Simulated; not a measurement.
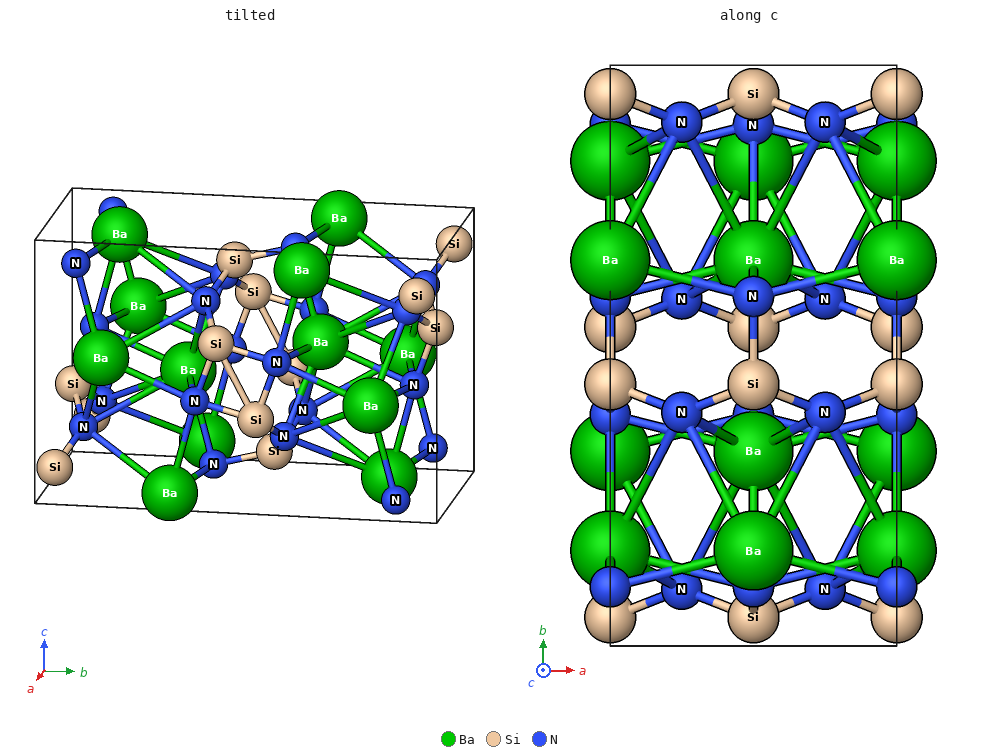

Ball-and-stick representation of a periodic structure, projected slightly off an axis and along the c axis. Atoms at the boundary of the conventional unit cell (the box) are drawn once for each face, edge or corner they touch. Cell: a = 5.56 Å, b = 11.26 Å, c = 7.52 Å, α = 90.00°, β = 90.00°, γ = 90.00°.

The model is a measured structure from the Crystallography Open Database, scaled to 97.4 % of the listed volume; its atoms and cell weren't optimised. A calculation with the program used it as input.

Give a description of the structure.

Formula: BaSiN₂. Space group Cmce (No. 64), lattice base-centred orthorhombic. Counting shared atoms by their share gives 8 Ba, 8 Si, 16 N, or 32 atoms.

The calculation used DFT, PAW plane waves, PBE, with 420 eV cutoff, k-points about 0.25 Å⁻¹ apart, cold smearing of 0.04 eV, no spin polarisation.

Is it conducting or gapped at this level?

An insulator at this level, with a gap of 3.08 eV on the k-mesh.

How charged are the atoms, by the Bader scheme?

Ba +1.41 e; Si +3.08 e; N -2.25 e.

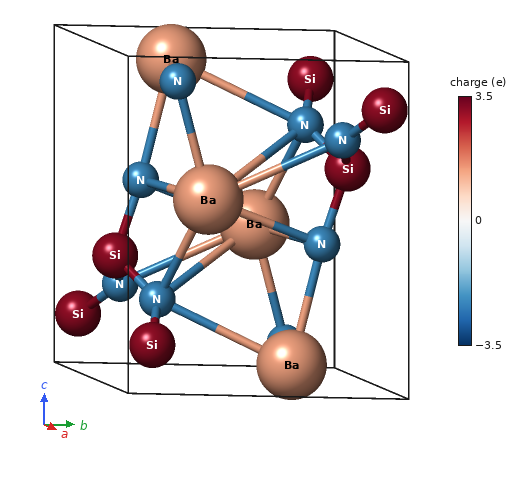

The atoms coloured by those charges. The run's cell of 16 atoms is drawn, so axes and origin can differ from the first picture.

Does this geometry sit at a stationary point of the energy?

No. The largest force is 0.57 eV/Å, on N. The pressure is 7.0 GPa, so the cell would expand.

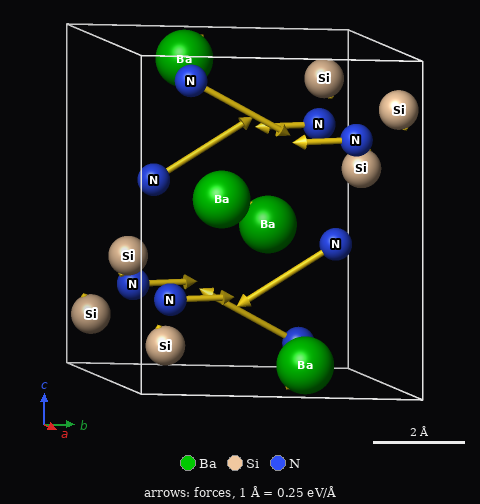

The forces as arrows. The run's cell of 16 atoms is drawn, so axes and origin can differ from the first picture.

Run time: the run behind this (16 atoms in its input) took 2.5 min of wall time on one thread of Intel Xeon Platinum 8488C (Sapphire Rapids), with a peak memory of 0.78 GiB. Command: `dft run input.yaml --threads 1 --pin off --max-ram 2560MiB --backend cpu --events-out ev --progress --plain --runs-dir out`. The host was shared with other jobs. The program was a development build.
